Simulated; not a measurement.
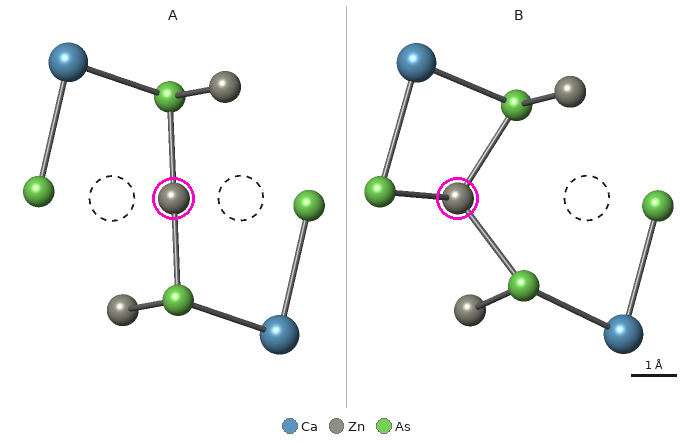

A vacancy jump of zinc in CaZn2As2 (P-3m1 phase), in a neutral cell with 19 atoms, whose images lie 8.0 Å apart. One frame is the relaxed vacancy; in the other the neighbouring Zn atom (ringed) was set half-way along its jump of 2.99 Å and all atoms were relaxed in the symmetry of that start. Dashed circles mark empty sites. Style: ball-and-stick. Shown: the slice 3.8 Å thick through the jump, out to 4.3 Å from its middle, across the jump.

Theory: DFT PBEsol, scalar-relativistic, plane waves, PAW. Settings: plane-wave cutoff 420 eV; k-point mesh 4 × 4 × 4; occupations gaussian; smearing width 0.05 eV; no spin polarisation; atoms relaxed in a fixed cell; force threshold 0.02 eV/Å.

Q: What does the half-way point cost?

A: Frame A is the half-way start after relaxation. It lies 0.68 eV above the relaxed vacancy. The atom stays half-way, on the straight line. The symmetry of the start was kept and can hold it there, so for a path with one hump at the middle this is the barrier or an upper bound to it. There it has 2 As as nearest neighbours, the closest at 2.29 Å. Both cells are metallic on the mesh.

Limits of the set-up: the periodic images lie only 8.0 Å apart, so the values are limited by the cell's size.

Cost: of two of the runs behind this (PBEsol relaxation; inputs of 19 atoms), the shorter took 76 s of wall time and the longer 77 s, on 4 threads of AMD EPYC 9R45 (Zen 5). Launch command: `dft run input.yaml --threads 4 --pin off --max-ram 9216MiB --backend cpu --events-out ev --progress --plain --runs-dir out`. The hosts were shared, and the program was a development build.
